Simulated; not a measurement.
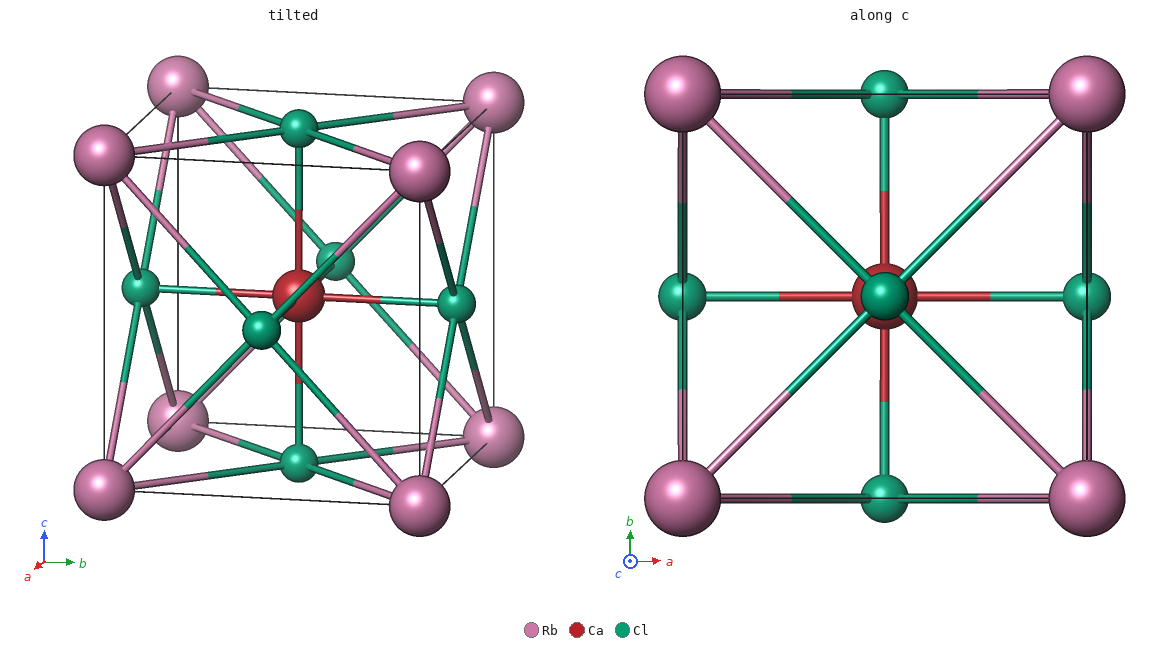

Drawn in the ball-and-stick manner and seen slightly off an axis and along the c axis. Thin lines show the unit cell, with boundary atoms drawn in all their periodic places.

RbCaCl3, a = 5.369 Å, b = 5.369 Å, c = 5.681 Å, α = 90.00°, β = 90.00°, γ = 90.00°. Strictly the space group is P4mm (No. 99, within 0.01 Å). It is a distorted form of a primitive cubic structure, space group Pm-3m (No. 221) within 0.45 Å: cubic perovskite. It goes back to a structure listed in the Materials Project. The cell was then strained or its atoms displaced on purpose. It went into a calculation with the program.

This one geometry was computed with an electronic-structure code (DFT, plane waves, PAW) at three levels of theory: HSE06, r2SCAN and PBE. It was relaxed with r2SCAN and then strained.

Question: How does the band gap change with the level of theory?

Answer: PBE: a gap of 4.83 eV, indirect; r2SCAN: a gap of 5.53 eV, indirect; HSE06: a gap of 6.12 eV, indirect.

Question: Collect the results in a table.

Answer:
| level | cutoff (eV) | k-mesh of the run's cell | gap (eV) | pressure (GPa) |
| --- | --- | --- | --- | --- |
| HSE06 | 420 | 4×4×4 | 6.12 | -0.8 |
| r2SCAN | 500 | 6×6×6 | 5.53 | -1.2 |
| PBE | 420 | 6×6×6 | 4.83 | -0.5 |

Gaps are taken on the k-mesh, the band path or extra points of each run.

Wall-clock times with 5 atoms in the input: PBE single point, 9.7 s; r2SCAN single point, 19 s; HSE06 single point, 1.8 min. They ran on 4 threads of Arm Neoverse V1. Launch command: `dft run input.yaml --threads 4 --pin off --max-ram 4608MiB --backend cpu --events-out ev --progress --plain --runs-dir out`. This isn't a like-for-like benchmark. The hosts were shared, and the program was a development build.
